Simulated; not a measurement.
Structure data:

```
C
1.0
     2.45584    0.00000    0.00000
     0.00000    4.25351    0.00000
     0.00000    0.00000    7.12353
C
8
Direct
  0.50000 0.97548 0.75000
  0.50000 0.35793 0.25000
  0.50000 0.64207 0.75000
  0.50000 0.02452 0.25000
  0.00000 0.47548 0.75000
  0.00000 0.85793 0.25000
  0.00000 0.14207 0.75000
  0.00000 0.52452 0.25000
```

**Summarise the structure in words.**

The element is carbon. Space group: Cmcm (No. 63). Lattice: base-centred orthorhombic. The cell holds eight atoms. Each C has three C in a trigonal planar arrangement at 1.42 Å. The bonds build C layers parallel to (001).

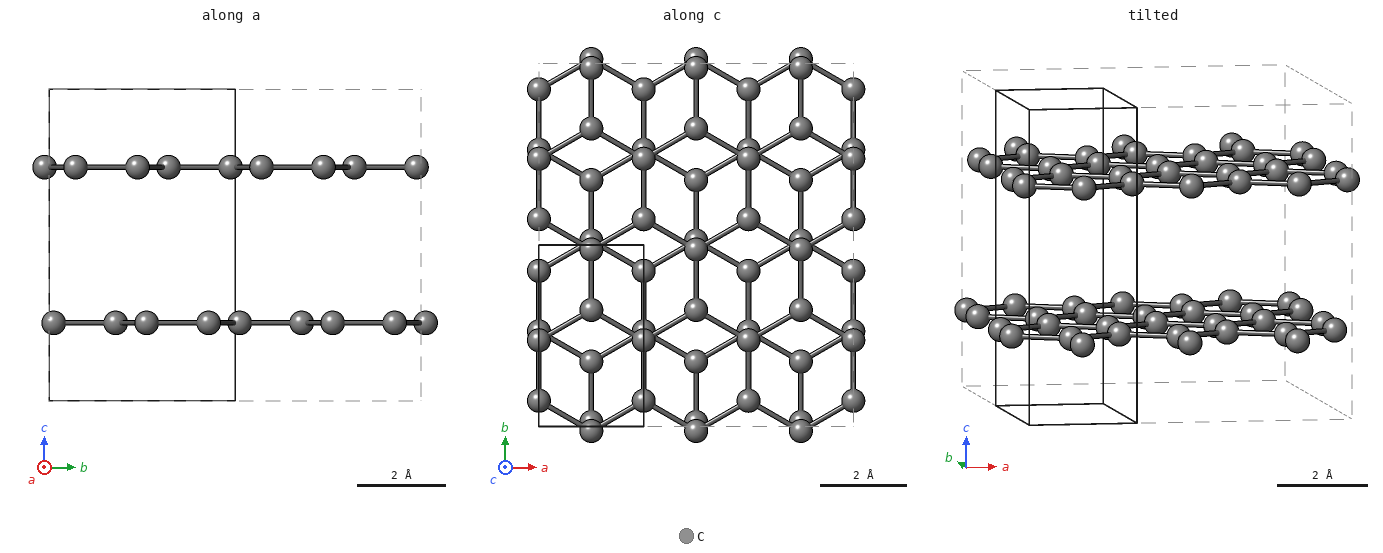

View along the a axis, along the c axis and slightly off an axis, drawn as a ball-and-stick model. A 3×2×1 array of cells is drawn; the conventional unit cell has the solid edges.

The structure was taken from a structure as deposited in the Crystallography Open Database. The cell was then strained or its atoms displaced on purpose. The program was used for an electronic-structure calculation on it.

Time and hardware: the r2SCAN single point behind this (4 atoms in its input) took 2.9 s on 2 threads of Arm Neoverse V2, with a peak memory of 0.4 GiB. The host was shared, so the time is rough. The program was a development build.
